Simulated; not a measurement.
Input

```
crystal:
  lattice:
    - [6.123557, 0.0, 0.0]
    - [0.0, 8.610897, 0.0]
    - [0.0, 0.0, 5.915933]
  atoms:
    - { symbol: La, position: [0.45233, 0.25, 0.984148] }
    - { symbol: La, position: [0.04767, 0.75, 0.484148] }
    - { symbol: La, position: [0.95233, 0.25, 0.515852] }
    - { symbol: La, position: [0.54767, 0.75, 0.015852] }
    - { symbol: "Y", position: [0.0, 0.0, 0.0] }
    - { symbol: "Y", position: [0.5, 0.0, 0.5] }
    - { symbol: "Y", position: [0.5, 0.5, 0.5] }
    - { symbol: "Y", position: [0.0, 0.5, 0.0] }
    - { symbol: O, position: [0.192975, 0.070924, 0.691076] }
    - { symbol: O, position: [0.307025, 0.929076, 0.191076] }
    - { symbol: O, position: [0.692975, 0.429076, 0.808924] }
    - { symbol: O, position: [0.807025, 0.570924, 0.308924] }
    - { symbol: O, position: [0.807025, 0.929076, 0.308924] }
    - { symbol: O, position: [0.692975, 0.070924, 0.808924] }
    - { symbol: O, position: [0.307025, 0.570924, 0.191076] }
    - { symbol: O, position: [0.192975, 0.429076, 0.691076] }
    - { symbol: O, position: [0.062728, 0.25, 0.132746] }
    - { symbol: O, position: [0.437272, 0.75, 0.632746] }
    - { symbol: O, position: [0.562728, 0.25, 0.367254] }
    - { symbol: O, position: [0.937272, 0.75, 0.867254] }
basis:
  ecutwfc: 420
kpoints:
  mp_grid: { grid: [4, 4, 4] }
hamiltonian:
  xc: pbe
scf:
  occupations: { method: gaussian, width: 0.02 }
output:
  forces: true
  stress: true
  eigenvalues: true
  write_density: true
  write_potential: true
  elf: true
  volumetric_format: npy
relax:
  adjacent_minimum: "off"
  f_tol: 0.005
  max_steps: 80
  cell: { stress_tol: 0.05 }
```

Run with:

```sh
dft run input.yaml --threads 8 --pin off --max-ram 22528MiB --backend cpu --events-out ev --progress --plain --runs-dir out
```

Below, planes, directions and counts refer to the conventional cell (a = 6.11 Å, b = 8.59 Å, c = 5.90 Å, α = 90.00°, β = 90.00°, γ = 90.00°).

The fields are those of the relaxed geometry.

Space group Pnma; a structure from a database of computed crystals, not necessarily the ambient phase.

The calculation used DFT PBE, scalar-relativistic, plane waves, PAW.

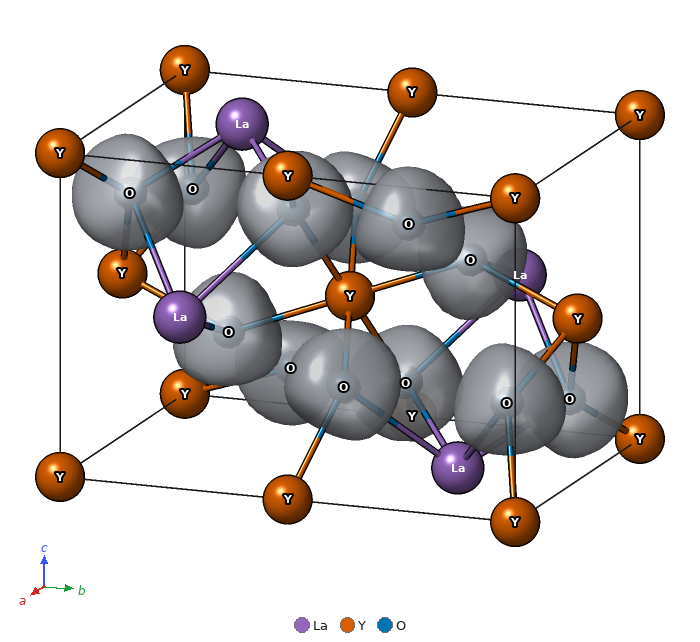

LaYO₃. Isosurface of the electron localisation function at 0.6 (grey), seen slightly off an axis. Only the valence region is drawn (cores and ρ < 0.01 e/Å³ removed). Sticks mark near contacts.

In a PAW calculation such maps are meaningful between the atoms, not at the nuclei.

Where are the electrons localised?

At this value the surface marks out twelve regions wrapped around O (the valence shell of each), counted in one cell of 20 atoms. Any copies at cell faces, edges or corners count once. Profiles from the grid: Y–O (2.25 Å): the ELF peaks at about 0.85 in the valence shell of O, 0.6 Å from its nucleus, and drops to about 0.15 between the two atoms (a largely ionic contact). La–O (2.37 Å): the ELF is about 0.25 at the midpoint (an ionic contact with no shared pair).

Does the calculation make it a metal, or give it a gap?

It is gapped, with a Kohn–Sham gap of 4.4 eV on the k-point mesh, an upper bound to the gap of this method.

The PBE cell relaxation behind this (20 atoms in its input) needed 63 s (wall time) on 8 threads of AMD EPYC 7R43 (Zen 3), with a peak memory of 2.1 GiB. The host was shared with other jobs. The program was a development build.
